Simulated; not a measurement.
System: TiH₂, space group I4/mmm (No. 139).

Input file:
```
crystal:
  lattice:
    - [-1.6021982487, 1.6021982487, 2.09988732]
    - [1.6021982487, -1.6021982487, 2.09988732]
    - [1.6021982487, 1.6021982487, -2.09988732]
  atoms:
    - { symbol: Ti, position: [0.0, 0.0, 0.0] }
    - { symbol: H, position: [0.75, 0.25, 0.5] }
    - { symbol: H, position: [0.25, 0.75, 0.5] }
basis:
  ecutwfc: 420
  ecutrho_ratio: 4
kpoints:
  mp_grid: { grid: [14, 14, 14] }
hamiltonian:
  xc: pbe
scf:
  occupations: { method: methfessel_paxton, width: 0.2 }
output: {}
phonons:
  supercell: [2, 2, 2]
  qpath:
    path:
      - [[0.0, 0.0, 0.0], [0.0, 0.0, 0.5], [0.25, 0.25, 0.25], [0.0, 0.5, 0.0], [0.0, 0.0, 0.0], [0.5, 0.5, -0.5], [0.39553938, 0.60446062, -0.39553938]]
      - [[-0.39553938, 0.39553938, 0.39553938], [0.0, 0.0, 0.0]]
      - [[0.0, 0.0, 0.5], [-0.29107877, 0.29107877, 0.5]]
      - [[0.5, 0.5, -0.29107877], [0.5, 0.5, -0.5]]
    npoints: 6
  electrical_resistivity: { mesh: [28, 28, 28], temperatures: [50, 100, 200, 300, 500] }
  superconductivity: { mesh: [28, 28, 28], eliashberg_equations: false }
```

Command:
```bash
dft run input.yaml --threads 8 --pin off --max-ram 15360MiB --backend cpu --events-out ev --progress --plain --runs-dir out
```

Calculation: plane-wave density functional theory, PAW datasets, Methfessel-Paxton smearing 0.2 eV: resistivity and Hall coefficient from the Boltzmann equation with scattering by harmonic phonons alone, displaced supercell. Level: PBE, no spin polarisation.

- PAW set: soft_2
- wave cutoff: 420 eV
- k mesh: 14×14×14
- supercell: (2, 2, 2)
- fine mesh: 28×28×28

What does the calculation give for the resistivity xx against temperature? The temperature takes the values 50, 100, 200, 300, 500 K.

The resistivity xx rises from 0.4 μΩ·cm at temperature 50 K to 36.4 μΩ·cm at 500 K. The transport lambda xx is 0.178. The transport lambda zz is 0.192. The plasma energy xx is 3.02 eV.

| temperature (K) | resistivity xx (μΩ·cm) |
| --- | --- |
| 50 | 0.4 |
| 100 | 3.1 |
| 200 | 11.0 |
| 300 | 19.1 |
| 500 | 36.4 |

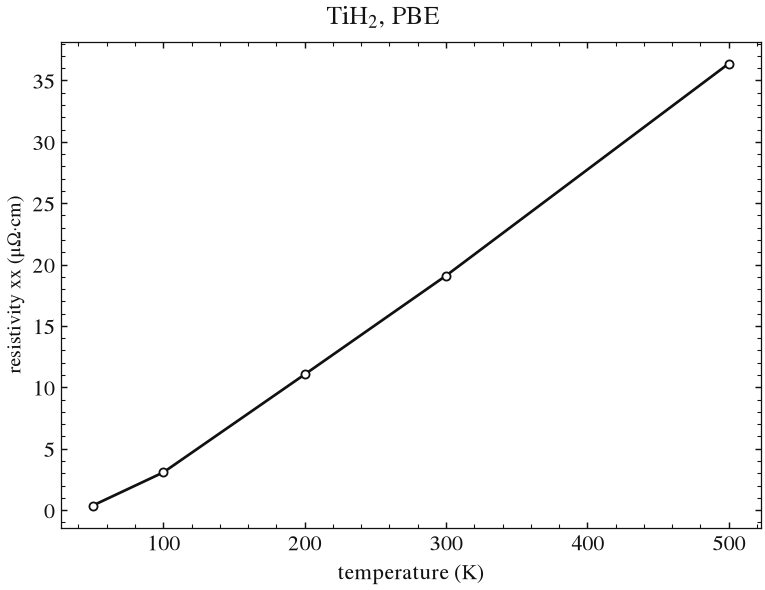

Keep in mind: not converged in the fine mesh; small supercell, couplings not converged in it.

Cost: the PBE phonon run behind this took 3.3 min of wall time on 8 threads of Arm Neoverse V1, with a peak memory of 5 GiB. The host was shared with other jobs. The program was a development build.
